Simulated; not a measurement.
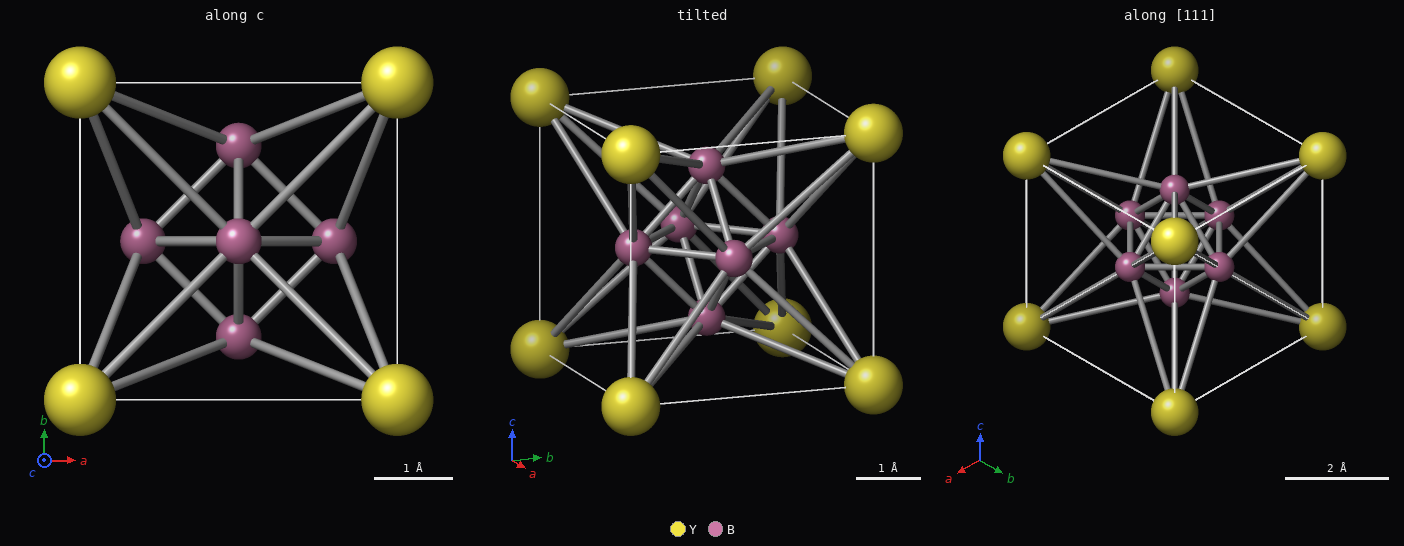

A ball-and-stick rendering, viewed along the c axis, slightly off an axis and along [111]. Lines trace the edges of the conventional unit cell.

The cell is given by a = 4.08 Å, b = 4.08 Å, c = 4.08 Å, α = 90.00°, β = 90.00°, γ = 90.00°.

Sticks mark B–B up to 1.95 Å, B–Y up to 3.56 Å (cut-off distances).

What is the chemical formula?

YB6. The cell holds 1 Y, 6 B, counting shared atoms by their share.

Which space group describes the structure?

Pm-3m (No. 221), with Y on 1a and B on 6f.

Give the prototype.

CaB₆ type.

What extended units do the bonds make?

The bonds build a three-dimensional framework.

Starting structure: a structure as deposited in the Crystallography Open Database. Earlier steps of the study, as a rule a relaxation of our own, may have changed the cell and positions, so they can lie some per cent off the listed ones. It went into a calculation with the program.

Cost: a run of the PBEsol single point behind this (7 atoms in its input) needed 21 s on 2 threads of Intel Xeon 6975P-C (Granite Rapids), with a peak memory of 0.48 GiB. The host was shared, and the program was a development build.
